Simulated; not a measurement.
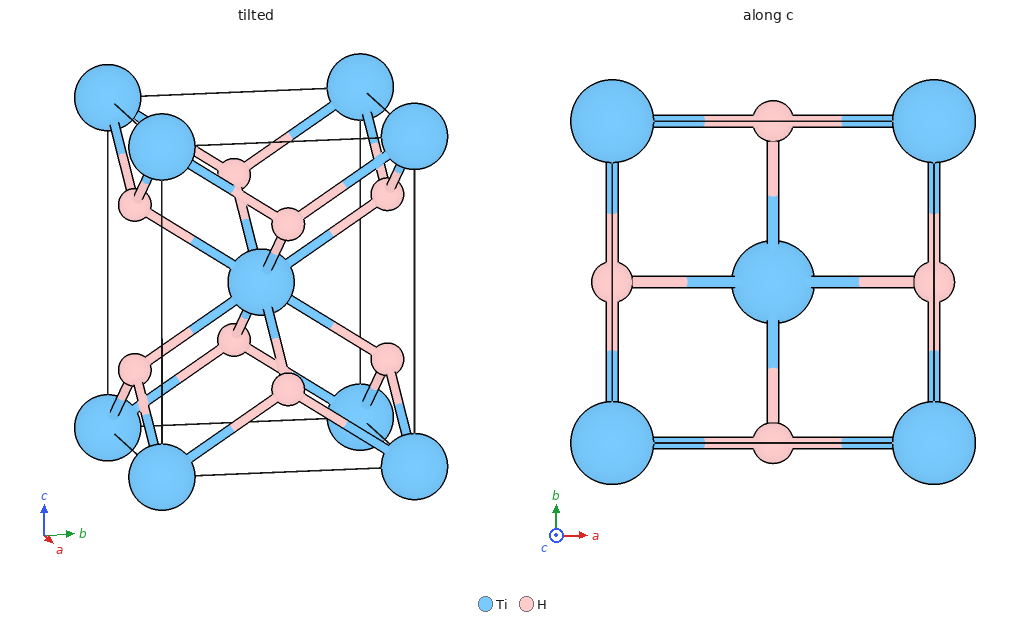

The figure gives a ball-and-stick picture of the atoms, viewed slightly off an axis and along the c axis. The frame is the conventional unit cell; atoms at its boundary are shown with their periodic copies. Cell: a = 3.18 Å, b = 3.18 Å, c = 4.14 Å, α = 90.00°, β = 90.00°, γ = 90.00°.

The structure was taken from a structure as deposited in the Crystallography Open Database. Earlier steps of the study may have refined or changed the cell and positions. The program was used for an electronic-structure calculation on it.

Explain the picture.

The structure is one of TiH2. The symmetry is that of I4/mmm (No. 139), on a body-centred tetragonal lattice. Atoms per cell: 6 (2 Ti, 4 H). The coordination shell of Ti holds eight H in a cubic arrangement at about 1.9 Å. H bonds to four Ti in a tetrahedral arrangement at about 1.9 Å. Some metal-metal contacts may not be counted. The bonds build a three-dimensional framework.

All computed values are from DFT PBEsol, scalar-relativistic, plane waves, PAW. Settings: a plane-wave cutoff of 420 eV, k-points about 0.16 Å⁻¹ apart, Gaussian smearing of 0.1 eV, no spin polarisation.

Classify it as metallic or gapped, with the value.

No gap: in this calculation bands cross the Fermi level.

Give the Bader charge of each element.

Ti +1.34 e; H -0.67 e.

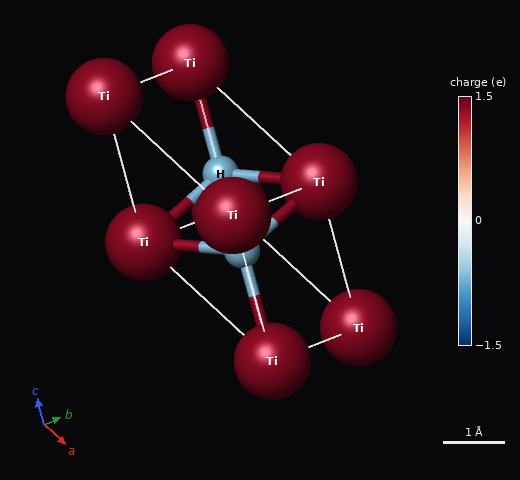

The atoms coloured by those charges. The run's cell of 3 atoms is drawn, so axes and origin can differ from the first picture.

Is this the optimised geometry for these settings?

Yes. All forces vanish to within 0.01 eV/Å. The pressure is 0.0 GPa, close to zero.

The PBEsol single point behind this (3 atoms in its input) took 38 s of wall time on one thread of Arm Neoverse V1, with a peak memory of 0.5 GiB. Launch command: `dft run input.yaml --threads 1 --pin off --max-ram 2560MiB --backend cpu --events-out ev --progress --plain --runs-dir out`. The host was shared, so the time is rough. The program was a development build.
